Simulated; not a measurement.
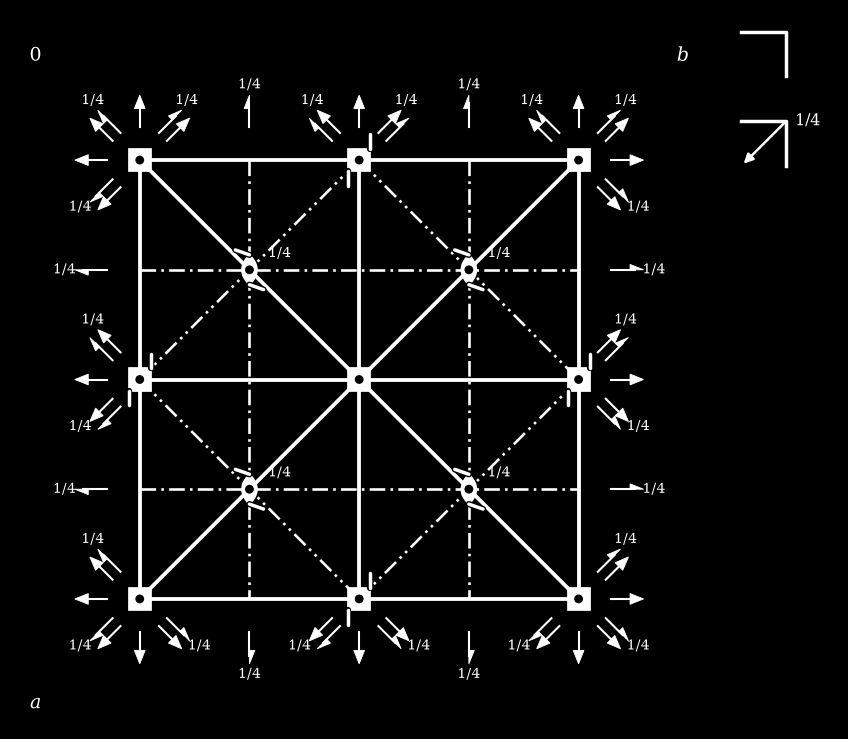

Symmetry elements of a space group, projected down c, computed from the operations of a computed or model structure of composition Hf2Au.

Graphical symbols as in the International Tables (origin upper left, heights as fractions; handed screw axes are marked by their printed symbols).

Give the Hermann–Mauguin symbol and number.

Answer. No. 139, I4/mmm; body-centred tetragonal, point group 4/mmm, 32 general positions a cell.

List the elements shown.

Answer. 4₂ axes along c at (0, 1/2), (1/2, 0); 4 axes along c at (0, 0), (1/2, 1/2); 2₁ axes along c at (1/4, 1/4), (1/4, 3/4), (3/4, 1/4), (3/4, 3/4); inversion centres at (0, 0), (0, 1/2), (1/4, 1/4; c height 1/4), (1/4, 3/4; c height 1/4), (1/2, 0), (1/2, 1/2), (3/4, 1/4; c height 1/4), (3/4, 3/4; c height 1/4); mirror planes holding c and [1 1 0] or [−1 1 0]; e glide planes holding c and [1 1 0] or [−1 1 0]; mirror planes normal to a, at x = 0, 1/2; n glide planes normal to a, at x = 1/4, 3/4; mirror planes normal to b, at y = 0, 1/2; n glide planes normal to b, at y = 1/4, 3/4; a mirror plane normal to c at height 0; an n glide plane normal to c at height 1/4; 2 axes along [1 1 0] at heights 0, 1/4; 2 axes along [−1 1 0] at heights 0, 1/4; 2 axes along a at height 0; 2 axes along b at height 0; 2₁ axes along [1 1 0] at heights 0, 1/4; 2₁ axes along [−1 1 0] at heights 0, 1/4; 2₁ axes along a at height 1/4; 2₁ axes along b at height 1/4. Heights repeat every half period; positions are (a, b) fractions, modulo 1.

Write the general positions (in any order).

Answer. For each centring vector (0, 0, 0), (1/2, 1/2, 1/2):
x, y, z; −x, −y, −z; −y, x, z; y, −x, −z; −x, −y, z; x, y, −z; y, −x, z; −y, x, −z; x, −y, −z; −x, y, z; −y, −x, −z; y, x, z; −x, y, −z; x, −y, z; y, x, −z; −y, −x, z

A run of the PBE cell relaxation behind this (3 atoms in its input) took 5.2 min of wall time on 2 threads of Arm Neoverse V1, with a peak memory of 1.1 GiB. Command: `dft run input.yaml --threads 2 --pin off --max-ram 5120MiB --backend cpu --events-out ev --progress --plain --runs-dir out`. The host was shared, so the time is rough. The program was a development build.
